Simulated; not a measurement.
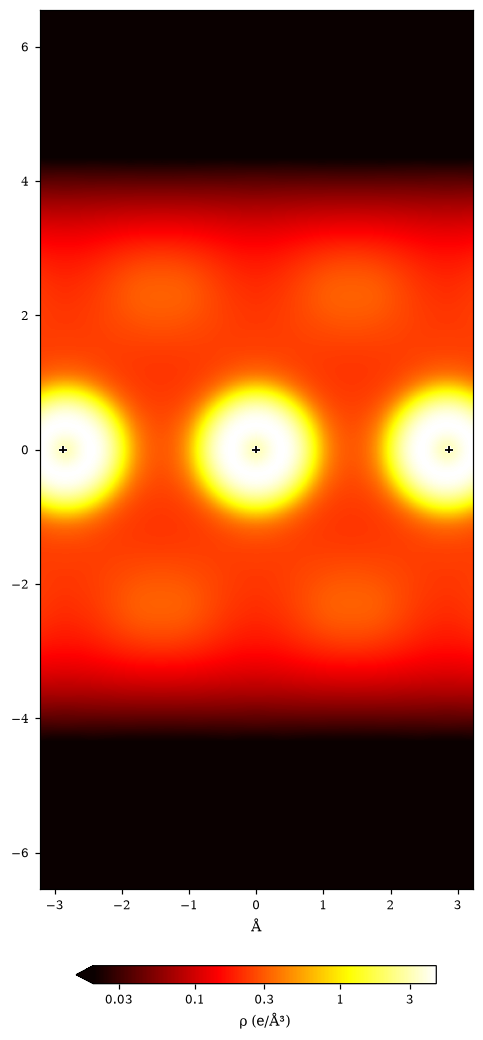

The valence pseudo-density on a plane through atoms (crosses mark nuclei in the plane).

Theory: DFT PBE, scalar-relativistic, plane waves, PAW.

Candidates:
A. CrTe$_{2}$ (slab), a = 3.70 Å, b = 3.70 Å, c = 32.22 Å, α = 90.00°, β = 90.00°, γ = 120.00°. Spin-polarised.
B. Ta (slab), a = 2.87 Å, b = 2.87 Å, c = 19.69 Å, α = 90.00°, β = 90.00°, γ = 109.47°. Not relaxed (largest force component 0.5 eV/Å); computed without spin polarisation.

Which candidate gave the map?

Candidate B: Ta on the (100) plane of the calculation cell, a cut from vacuum to vacuum, which holds Ta. Ta–Ta (2.87 Å): the density is about 0.3 e/Å³ at the midpoint.

Of two timed runs behind this, the shorter took 40 s of wall time and the longer 2.4 min, on 1 to 2 threads of Arm Neoverse N1 or Intel Xeon Platinum 8488C (Sapphire Rapids). Shared hosts; development build.
